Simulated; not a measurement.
**Phonon calculation of Pt2W (part 1 of 2)**

Pt2W (3 atoms in the cell), computed with DFT PBE, scalar-relativistic, plane waves, PAW, no spin polarisation.

The structure derives from a Materials Project entry. It belongs to a series of runs on one base structure; here: electron-phonon coupling, resistivity and closed forms of Tc. Figures and captions count atoms from 1; the log counts them from 0 in places.

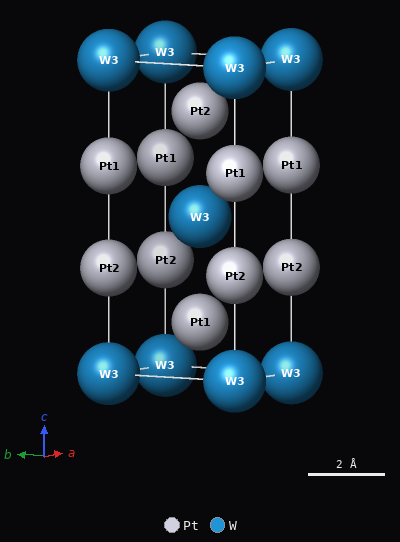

The structure (spheres-only view of the cell 2 times as large as that of the calculation, set on its symmetry axes, seen at an oblique angle; atoms are numbered from 1 in the order of the input).

Input
```yaml
crystal:
  lattice:
    - [-1.3990410375, 1.984888351, 4.1799286444]
    - [1.3990410375, -1.984888351, 4.1799286444]
    - [1.3990410375, 1.984888351, -4.1799286444]
  atoms:
    - { symbol: Pt, position: [0.6630321614, 0.6630321614, 0.0] }
    - { symbol: Pt, position: [0.3369678386, 0.3369678386, 0.0] }
    - { symbol: W, position: [0.0, 0.0, 0.0] }
basis:
  ecutwfc: 420
  ecutrho_ratio: 4
kpoints:
  mp_grid: { grid: [14, 14, 14] }
hamiltonian:
  xc: pbe
scf:
  occupations: { method: methfessel_paxton, width: 0.2 }
output: {}
phonons:
  supercell: [2, 2, 2]
  qpath:
    path:
      - [[0.0, 0.0, 0.0], [0.5, 0.5, -0.5], [0.27800678, 0.72199322, -0.27800678]]
      - [[-0.27800678, 0.27800678, 0.27800678], [0.0, 0.0, 0.0], [0.30637343, -0.30637343, 0.30637343]]
      - [[0.69362657, 0.30637343, -0.30637343], [0.5, 0.5, -0.5]]
      - [[0.0, 0.0, 0.0], [0.0, 0.5, 0.0], [0.25, 0.25, 0.25], [0.5, 0.0, 0.0], [0.0, 0.0, 0.0], [0.0, 0.0, 0.5], [0.25, 0.25, 0.25]]
    npoints: 6
  electrical_resistivity: { mesh: [28, 28, 28], temperatures: [50, 100, 200, 300, 500] }
  superconductivity: { mesh: [28, 28, 28], eliashberg_equations: false }
```

Run as:
```bash
dft run input.yaml --threads 8 --pin off --max-ram 15360MiB --backend cpu --events-out ev --progress --plain --runs-dir out
```

The program's output
```
Warning: phonons: the dynamical matrix that this run interpolates holds no multipole term above the dipole-dipole one, and a site of this crystal is no centre of inversion, so its interpolated transverse optical and acoustic branches and sound speeds can stay off near Gamma, and the density of states and the thermodynamics with them. What a run solves at a wave vector of phonons.qpoints, Gamma apart, where the deck admits one, is free of this, and under fd what a larger phonons.supercell samples
Engine: dft, aarch64-unknown-linux-gnu
Pseudopotentials: kind: paw
Pseudopotential: Pt, paw, valence charge 18, recommended cutoff 420 eV (normal), Pt.paw
Pseudopotential: W, paw, valence charge 14, recommended cutoff 420 eV (normal), W.paw
Functional definition: PBE
  parameter kappa = 0.804
  parameter beta = 0.06672455060314922
  exchange = pbe_x(kappa = kappa, mu = beta*pi^2/3)
  correlation = pbe_c(beta = beta)
Crystal: 24 atoms, lattice volume = 371.437 Å³
Basis set: ecut = 420 eV, 7235 PW (Γ), exchange–correlation on 144×144×144 points (8 copies of the dense FFT grid, shifted against one another)
Bands: 240, of which v1, the nominal top of the filled ones, is band 200 counted from 1 (199 counted from 0)
Symmetry: 64 space group operations
k-points: 64 of 343
Non-local potential: Pt, projectors of the file, l = 0: 3, l = 1: 2, l = 2: 2, l = 3: 1
Non-local potential: W, projectors of the file, l = 0: 3, l = 1: 2, l = 2: 2, l = 3: 1
PAW form: soft (Blöchl's): semilocal exchange-correlation on the pseudo side does not see the compensation charge
PAW one-centre angular grid: Pt, 590 points (default); XC on 64 Gauss nodes
PAW one-centre angular grid: W, 590 points (default); XC on 64 Gauss nodes
Initial density: handed on by an earlier stage of this run
Initial wavefunctions: those handed on with the density
Functional: x = pbe(κ = 0.804, μ = 0.2195149727645171), c = pbe(β = 0.06672455060314922)
SCF iter   1: F=—  HF=-283455.081163 eV  |F-HF|=—  |Δ(HF+E_count)|=         —  Δρ=3.04e-8  dr2=3.20e-12  ethr=1.00e-12  ⟨swp⟩=3.0  Hψ=38638  notcnv=0
preconditioner: auto → Kerker (q_TF=auto, 2.762 Å⁻¹)  [metal: Δε(μ)=0.001 eV  Ē_g=6.531 eV  σ=0.200 eV  W_gap=0.01  n_scr=150 (ndim 8)  ℏωp=27.8 eV  f_vac=0.000  D(μ)=16.46/eV (n_scr^D=150)]
SCF iter   2: F=-283455.081163 eV  HF=-283455.081163 eV  |F-HF|=0.00e0  |Δ(HF+E_count)|=  1.16e-10  S|Δr|=    0.00e0  Δρ=1.93e-8  dr2=1.51e-12  ethr=1.00e-12  ⟨swp⟩=2.0  Hψ=28427  notcnv=0
SCF 1 converged in 2 iterations: F = -283455.081163 eV  dr2 = 1.51e-12
  greatest PAW one-centre occupation: 1.000 electrons in one spin orbital (limit 2), on the Pt atom at site 22 (counted from 0), in its partial waves of l = 0
Crystal: 3 atoms, lattice volume = 46.430 Å³
Basis set: ecut = 420 eV, 883 PW (Γ), exchange–correlation on 72×72×72 points (8 copies of the dense FFT grid, shifted against one another)
Bands: 30, of which v1, the nominal top of the filled ones, is band 25 counted from 1 (24 counted from 0)
Symmetry: 8 space group operations
k-points: 428 of 2744
Initial density: read from a saved state, or passed on in memory by an earlier SCF of this step, an earlier step, the calling program or the single point that the run made first
Initial wavefunctions: pseudopotential atomic-orbital guess
iter 1 solved again at ethr=1.63e-8 eV; its pass at ethr=3.10e-3 eV (dr2=8.16e-6 eV) is discarded
SCF iter   1: F=—  HF=-35431.885146 eV  |F-HF|=—  |Δ(HF+E_count)|=         —  Δρ=4.05e-7  dr2=5.38e-11  ethr=1.63e-8  ⟨swp⟩=4.2  Hψ=82762  notcnv=0
eigensolver tolerance schedule: the retry pair's looser diagonalisation over-reported the residual by 151702.75 of it (diagonalisation noise at 3.96 of the residual, at the tolerance the schedule requests for it); recorded, not acted on — ethr = c·dr2/N_el stays at c = 1.0e-1
preconditioner: auto → Kerker (q_TF=auto, 2.762 Å⁻¹)  [metal: Δε(μ)=0.001 eV  Ē_g=6.533 eV  σ=0.200 eV  W_gap=0.01  n_scr=18 (ndim 8)  ℏωp=27.8 eV  f_vac=0.000  D(μ)=2.06/eV (n_scr^D=18)]
SCF iter   2: F=-35431.885145 eV  HF=-35431.885145 eV  |F-HF|=0.00e0  |Δ(HF+E_count)|=   2.92e-7  S|Δr|=    0.00e0  Δρ=1.80e-7  dr2=7.23e-12  ethr=1.00e-12  ⟨swp⟩=6.0  Hψ=46348  notcnv=0
SCF 2 converged in 2 iterations: F = -35431.885145 eV  dr2 = 7.23e-12
[... from here on the iterations of each SCF are left out, up to the last one ...]
phonons: the bands overlap, so this run is a metal and interpolates without the dipole-dipole term. If the crystal is really an insulator or semiconductor, its LO-TO splitting is missing
Symmetry: 4 space group operations
k-points: 64 of 343 (time reversal used)
preconditioner: auto → Kerker (q_TF=auto, 2.762 Å⁻¹)  [metal: Δε(μ)=0.001 eV  Ē_g=6.532 eV  σ=0.200 eV  W_gap=0.01  n_scr=150 (ndim 8)  ℏωp=27.8 eV  f_vac=0.000  D(μ)=16.46/eV (n_scr^D=150)]
SCF 3 converged in 7 iterations: F = -283455.081141 eV  dr2 = 3.98e-12
Symmetry: 2 space group operations
k-points: 100 of 343 (time reversal used)
SCF 4 converged in 8 iterations: F = -283455.081126 eV  dr2 = 3.46e-13
preconditioner: auto → Kerker (q_TF=auto, 2.762 Å⁻¹)  [metal: Δε(μ)=0.001 eV  Ē_g=6.532 eV  σ=0.200 eV  W_gap=0.00  n_scr=150 (ndim 8)  ℏωp=27.8 eV  f_vac=0.000  D(μ)=16.46/eV (n_scr^D=150)]
SCF 5 converged in 7 iterations: F = -283455.081123 eV  dr2 = 1.24e-12
SCF 6 converged in 8 iterations: F = -283455.081119 eV  dr2 = 3.71e-13
preconditioner: auto → Kerker (q_TF=auto, 2.762 Å⁻¹)  [metal: Δε(μ)=0.001 eV  Ē_g=6.531 eV  σ=0.200 eV  W_gap=0.00  n_scr=150 (ndim 8)  ℏωp=27.8 eV  f_vac=0.000  D(μ)=16.47/eV (n_scr^D=150)]
SCF 7 converged in 4 iterations: F = -283455.081124 eV  dr2 = 3.51e-12
  greatest PAW one-centre occupation: 1.000 electrons in one spin orbital (limit 2), on the Pt atom at site 21 (counted from 0), in its partial waves of l = 0
Initial density: superposition of atomic densities (neutral atoms: chi_scale 0, normalization atom), corrected by the library's trained network
SCF iter   1: F=—  HF=-35431.881694 eV  |F-HF|=—  |Δ(HF+E_count)|=         —  Δρ=5.61e-3  dr2=8.30e-3  ethr=1.77e-3  ⟨swp⟩=4.7  Hψ=43308  notcnv=0
preconditioner: auto → Kerker (q_TF=auto, 2.762 Å⁻¹)  [metal: Δε(μ)=0.003 eV  Ē_g=6.525 eV  σ=0.200 eV  W_gap=0.01  n_scr=18 (ndim 8)  ℏωp=27.8 eV  f_vac=0.000  D(μ)=2.07/eV (n_scr^D=18)]
SCF iter   2: F=—  HF=-35431.884692 eV  |F-HF|=—  |Δ(HF+E_count)|=   3.00e-3  S|Δr|=    0.00e0  Δρ=3.06e-3  dr2=2.27e-3  ethr=1.66e-5  ⟨swp⟩=2.0  Hψ=20973  notcnv=0
SCF iter   3: F=—  HF=-35431.885143 eV  |F-HF|=—  |Δ(HF+E_count)|=   4.51e-4  S|Δr|=    0.00e0  Δρ=3.93e-4  dr2=4.62e-5  ethr=4.53e-6  ⟨swp⟩=2.3  Hψ=18354  notcnv=0
SCF iter   4: F=—  HF=-35431.885147 eV  |F-HF|=—  |Δ(HF+E_count)|=   4.03e-6  S|Δr|=    0.00e0  Δρ=8.43e-5  dr2=2.47e-6  ethr=9.25e-8  ⟨swp⟩=1.3  Hψ=14297  notcnv=0
SCF iter   5: F=—  HF=-35431.885145 eV  |F-HF|=—  |Δ(HF+E_count)|=   1.79e-6  S|Δr|=    0.00e0  Δρ=1.92e-5  dr2=1.33e-7  ethr=4.94e-9  ⟨swp⟩=1.7  Hψ=16817  notcnv=0
SCF iter   6: F=—  HF=-35431.885145 eV  |F-HF|=—  |Δ(HF+E_count)|=   2.18e-9  S|Δr|=    0.00e0  Δρ=4.42e-6  dr2=8.03e-9  ethr=2.65e-10  ⟨swp⟩=2.2  Hψ=18432  notcnv=0
SCF iter   7: F=—  HF=-35431.885145 eV  |F-HF|=—  |Δ(HF+E_count)|=  1.89e-10  S|Δr|=    0.00e0  Δρ=7.78e-7  dr2=1.82e-10  ethr=1.61e-11  ⟨swp⟩=1.6  Hψ=16076  notcnv=0
SCF iter   8: F=-35431.885145 eV  HF=-35431.885145 eV  |F-HF|=7.28e-12  |Δ(HF+E_count)|=  2.18e-11  S|Δr|=    0.00e0  Δρ=1.60e-7  dr2=8.38e-12  ethr=1.00e-12  ⟨swp⟩=2.4  Hψ=25974  notcnv=0
SCF 8 converged in 8 iterations: F = -35431.885145 eV  dr2 = 8.38e-12
NSCF: frozen V_eff on 3060 k-points
SCF converged after 2 iterations
Stability not checked: this state was not tested for a lower state beside it, because cold or Methfessel-Paxton smearing, or corrected tetrahedra, fill the levels in a way that the test cannot read (fill_not_monotonic; see scf.lower_state_search)
Free energy (F): -283455.081163 eV
Harris-Foulkes:  -283455.081163 eV  (|F-HF|=0.00e0)
Internal energy: -283455.050572 eV  (E = F + TS)
E sigma→0 (E₀):  -283455.073515 eV
Entropy (-TS):   -0.030592 eV (-1.275 meV/atom)
Fermi energy:    23.247310 eV
--- Per-component energies (eV) ---
  E_band       = -2863.357227
  E_kinetic    = 13794.734075
  E_local      = -29253.944029  (includes V_loc(G=0)·N_el)
  E_nonlocal   = 3175.763992
  E_hartree    = 10899.079071
  E_xc         = -6332.307062
  E_vxc        = -6767.383903  (∫ρ·V_xc dr)
  E_paw        = -219756.721103  (= ΣΔE_a)
  E_vpaw       = -5610.688141  (= ΣTr[D̂ρ^β])
  E_aug_tail   = 0.002626  (compensation charges beyond the density's cutoff)
  E_ewald      = -55981.658142
  E_smearing   = -0.030592  (= −TS)
  E_closure    = -0.000000  (closes the sum)
  Σ components = -283455.081163   (vs F -283455.081163, Δ=0.00e0)
--- Forces (eV/Å), atoms counted from 1 ---
  atom   1  Pt     0.00000000    -0.00000000     0.00145405
  atom   2  Pt     0.00000000    -0.00000000    -0.00145405
  atom   3  W      0.00000000     0.00000000    -0.00000000
  atom   4  Pt     0.00000000     0.00000000     0.00145405
  atom   5  Pt     0.00000000    -0.00000000    -0.00145405
  atom   6  W     -0.00000000    -0.00000000     0.00000000
  atom   7  Pt     0.00000000    -0.00000000     0.00145405
  atom   8  Pt     0.00000000    -0.00000000    -0.00145405
  atom   9  W      0.00000000     0.00000000    -0.00000000
  atom  10  Pt     0.00000000    -0.00000000     0.00145405
  atom  11  Pt    -0.00000000    -0.00000000    -0.00145405
  atom  12  W      0.00000000     0.00000000     0.00000000
  atom  13  Pt    -0.00000000    -0.00000000     0.00145405
  atom  14  Pt     0.00000000     0.00000000    -0.00145405
  atom  15  W      0.00000000     0.00000000    -0.00000000
  atom  16  Pt    -0.00000000    -0.00000000     0.00145405
  atom  17  Pt     0.00000000    -0.00000000    -0.00145405
  atom  18  W      0.00000000    -0.00000000    -0.00000000
  atom  19  Pt    -0.00000000    -0.00000000     0.00145405
  atom  20  Pt     0.00000000    -0.00000000    -0.00145405
  atom  21  W      0.00000000     0.00000000    -0.00000000
  atom  22  Pt     0.00000000     0.00000000     0.00145405
  atom  23  Pt     0.00000000    -0.00000000    -0.00145405
  atom  24  W     -0.00000000     0.00000000    -0.00000000
  max |Σ_I F_I| component: 6.07e-18 eV/Å
--- Band table (eV; the first three rows and the last of 64) ---
  k-point 0: bands = ["-75.7189", "-75.7117", "-75.7107", "-75.7107", "-75.7035", "-75.7035", "-75.7025", "-75.7010", "-75.7010", "-75.7010", "-75.7010", "-75.6953", "-75.6939", "-75.6939", "-75.6939", "-75.6939", "-51.3724", "-51.3722", "-51.3722", "-51.3722", "-51.3280", "-51.3280", "-51.3277", "-51.3277", "-30.0917", "-30.0917", "-30.0867", "-30.0623", "-30.0623", "-30.0431", "-30.0424", "-30.0424", "-30.0265", "-30.0265", "-30.0258", "-30.0252", "-30.0252", "-30.0110", "-30.0110", "-30.0100",
      "-30.0085", "-30.0085", "-29.9390", "-29.9390", "-29.9354", "-29.9315", "-29.9315", "-29.9162", "-29.9162", "-29.9008", "-29.9008", "-29.8832", "-29.8832", "-29.8781", "-29.8781", "-29.8670", "-29.8664", "-29.8664", "-29.8605", "-29.8549", "-29.8549", "-29.8496", "-29.8426", "-29.8426", "-29.7978", "-29.7845", "-29.7626", "-29.7626", "-29.7495", "-29.7495", "-29.7280", "-29.7148", "-15.8189", "-15.8189", "-15.8135", "-15.8135", "-15.6657", "-15.6565", "-15.6539", "-15.6539",
      "-15.6221", "-15.6221", "-15.6038", "-15.6014", "-15.5837", "-15.5837", "-15.5799", "-15.5799", "-15.5402", "-15.5402", "-15.5325", "-15.5325", "-15.1091", "-15.1091", "-15.1084", "-15.1075", "12.8987", "15.4507", "15.6033", "15.8225", "15.8225", "15.8388", "15.8388", "15.8957", "15.8957", "16.0455", "16.0455", "16.0645", "16.3776", "16.3776", "16.5968", "16.5968", "16.6060", "17.1338", "17.2910", "17.2910", "17.5394", "17.5394", "17.6671", "17.6861",
      "17.6861", "17.6930", "17.6930", "17.7119", "17.7119", "17.8259", "17.8259", "18.0833", "18.1471", "18.2095", "18.2095", "18.3274", "18.3274", "18.3458", "18.3458", "18.3806", "18.3806", "18.4442", "18.6349", "18.6349", "18.8329", "18.8329", "19.0521", "19.1158", "19.1158", "19.1794", "19.2619", "19.2619", "19.2859", "19.2859", "19.2944", "19.3352", "19.4016", "19.4016", "19.4454", "19.4454", "19.4682", "19.4682", "19.5070", "20.0908",
      "20.1503", "20.1503", "20.1749", "20.2273", "20.5858", "20.5858", "20.6141", "20.6141", "20.7680", "20.9980", "20.9980", "21.0253", "21.0417", "21.0417", "21.0637", "21.1744", "21.1744", "21.2040", "21.3155", "21.4102", "21.6008", "21.6008", "21.6100", "21.6100", "21.9418", "22.1411", "22.1411", "22.2660", "22.5107", "22.5779", "22.5779", "22.6342", "22.6342", "22.6650", "22.6650", "22.8116", "22.8116", "23.4132", "23.4132", "23.6314",
      "23.6314", "23.8412", "23.8412", "24.0380", "24.0380", "24.1458", "24.1458", "24.4553", "24.4553", "24.6468", "24.7292", "24.7292", "24.8292", "24.8292", "24.8599", "24.8614", "24.8614", "25.0249", "25.0444", "25.0470", "25.0470", "25.4218", "25.4218", "25.5166", "25.6128", "25.6128", "25.7326", "25.8191", "25.8191", "26.0519", "26.2997", "26.2997", "27.1264", "27.9932", "27.9932", "28.8489", "28.8489", "29.2335", "29.2580", "29.2580"]
```

Time and hardware: the PBE phonon run behind this took 19 min of wall time on 8 threads of Arm Neoverse V2, with a peak memory of 12 GiB. The host was shared, and the program was a development build.
